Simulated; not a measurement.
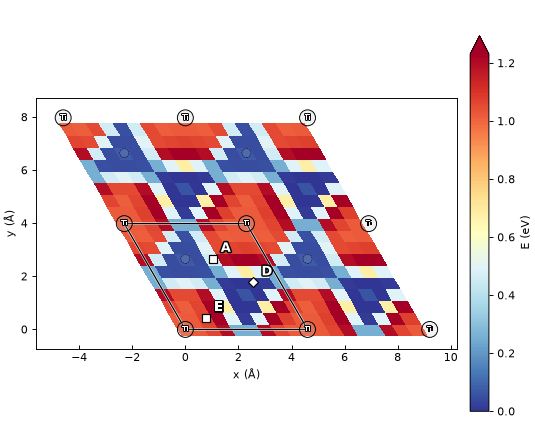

CO on a Ti(111) slab cut from the Im-3m phase, its upper half relaxed before the scan (6 atoms of substrate and one adsorbate in a 1 × 1 cell). CO is moved over the surface cell; relaxed at each place: the height of the adsorbate's atoms; substrate rigid; the origin of the map has the adsorbate above Ti6. Places are given modulo a cell vector. The map is drawn in real space over the plane of the surface. The scan uses a 9 × 9 grid; 19 points were computed and 62 follow by symmetry. All energies are given in eV relative to the lowest grid point. The relaxed height changes by up to 1.6 Å between neighbouring points. With one adsorbate in each 1 × 1 cell, its nearest image is 4.6 Å away, so neighbouring adsorbates interact. The runs have no spin polarisation; a magnetic state may lie lower. These are results of DFT PBE, scalar-relativistic, plane waves, PAW, not measurements. Settings: cutoff 420 eV, k-mesh 6×6×1, gaussian smearing 0.1 eV, no spin polarisation.

Drawn: one coloured cell a grid point, labelled circles for the atoms of the top layer and small ones for the second layer, the outline of one cell of the 2 × 2 shown, one colour for all values above the top of the scale, lettered points.

**Is A the lowest point of the computed grid?**

No. A lies 0.46 eV above the lowest grid point, which is at (5/9, 2/9) of the cell vectors.

**Rank the lettered points by energy, lowest first.**

D (0.00 eV), A (0.46 eV), E (1.08 eV).

PAW datasets: the set soft_1.

Timing: the run behind this (8 atoms in its input) took 15 min (wall time) on one thread of AMD EPYC 9R45 (Zen 5). Command: `dft run input.yaml --threads 1 --pin off --max-ram 3072MiB --backend cpu --events-out ev --progress --plain --runs-dir out`. The host was shared, so the time is rough. The program was a development build.
